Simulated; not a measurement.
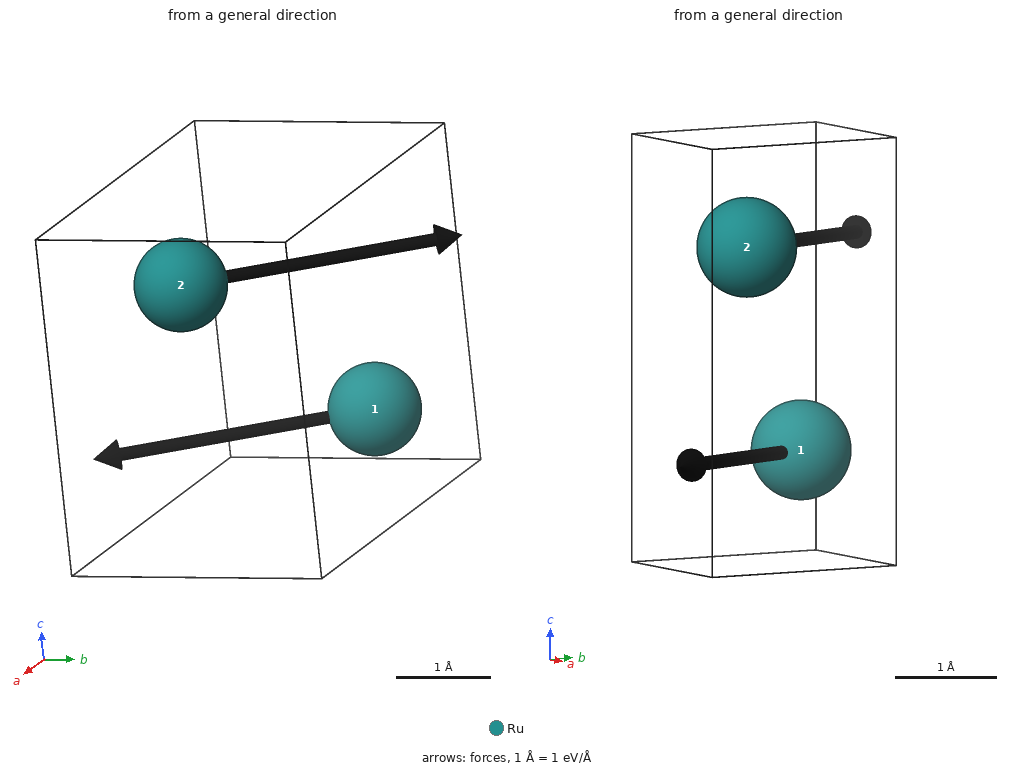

The image is a spheres-only drawing of a crystal, viewed from two general directions. The edges of the simulation cell are marked. The arrows are the computed forces on the atoms.

System: Ru. The numbers come from DFT PBEsol, scalar-relativistic, plane waves, PAW, using a 420 eV plane-wave basis, a 24×24×12 sampling of the Brillouin zone, Gaussian smearing of 0.15 eV, no spin polarisation.

Could this be the end point of a relaxation?

Answer. No. The atoms still feel forces of up to about 2.6 eV/Å, far above a usual threshold of 0.01 to 0.03 eV/Å.

Identify the atom with the maximum force.

Answer. Ru1 and Ru2, about 2.6 eV/Å.

It goes back to a structure as deposited in the Crystallography Open Database. The cell was then strained or its atoms displaced on purpose. An electronic-structure calculation with the program was run on it.

Run time: the PBEsol single point behind this (2 atoms in its input) took 93 s (wall time) on one thread of Intel Xeon at 2.5 GHz (Skylake/Cascade Lake), with a peak memory of 1.1 GiB. The host was shared with other jobs. The program was a development build.
